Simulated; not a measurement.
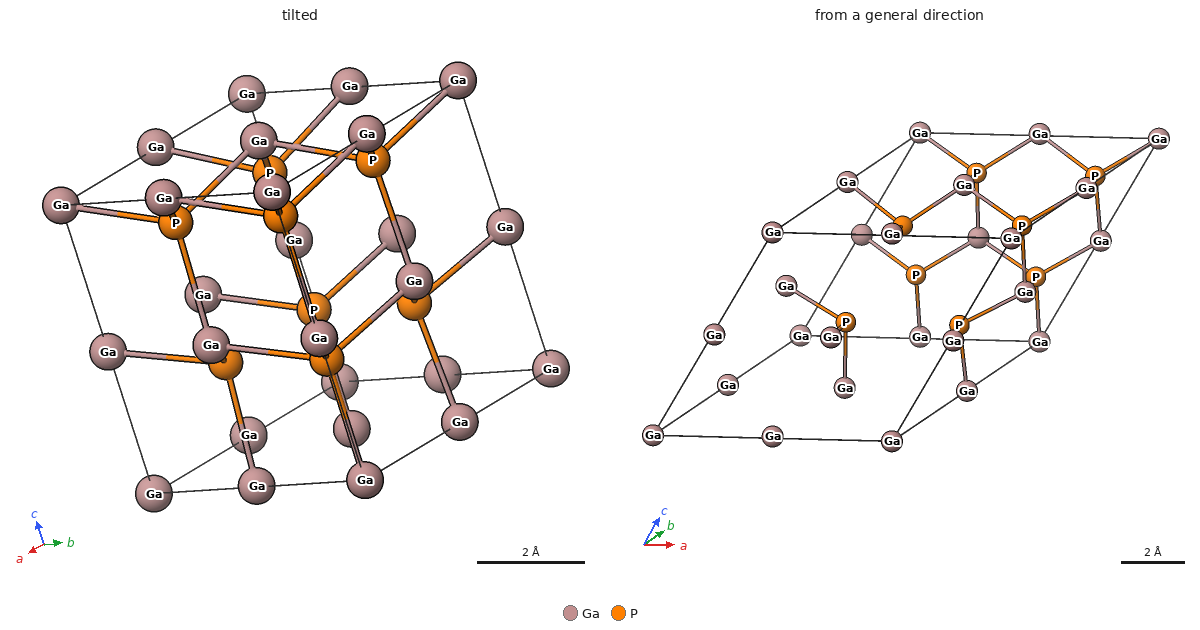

View slightly off an axis and from a general direction, drawn as a ball-and-stick model. The supercell is outlined; an atom on or near a face, edge or corner is repeated at each equivalent position. The host is GaP, in a cell of 16 sites, and the cell carries a charge of -1.

### How does this supercell depart from the perfect host?

A gallium vacancy. Around the empty site lie four P at about 2.3 Å.

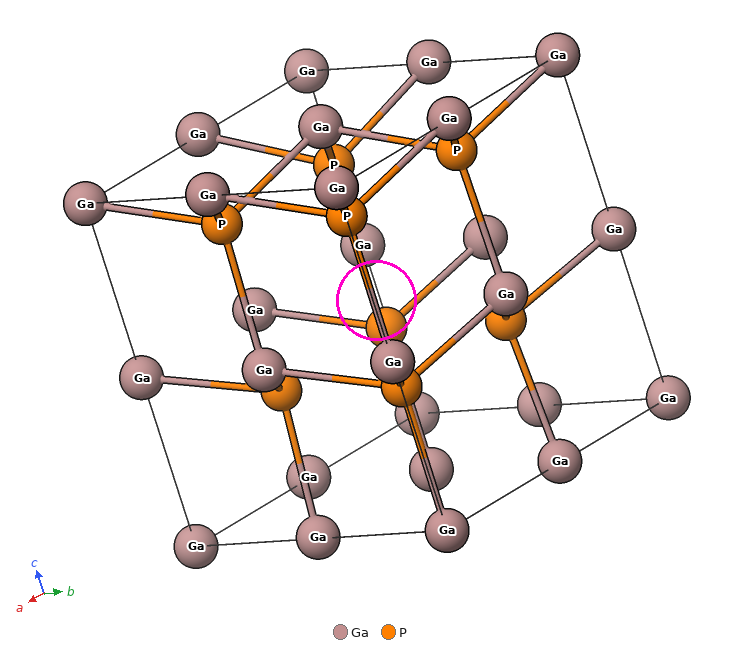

The same cell with a ring at the defect's site.

The atoms were relaxed in the host's cell with DFT PBE, scalar-relativistic, plane waves, PAW.

Cost: the PBE relaxation behind this (15 atoms in its input) needed 26 s (wall time) on 4 threads of AMD EPYC (Zen 3), with a peak memory of 0.83 GiB. The machine was shared with other jobs. The program was a development build.
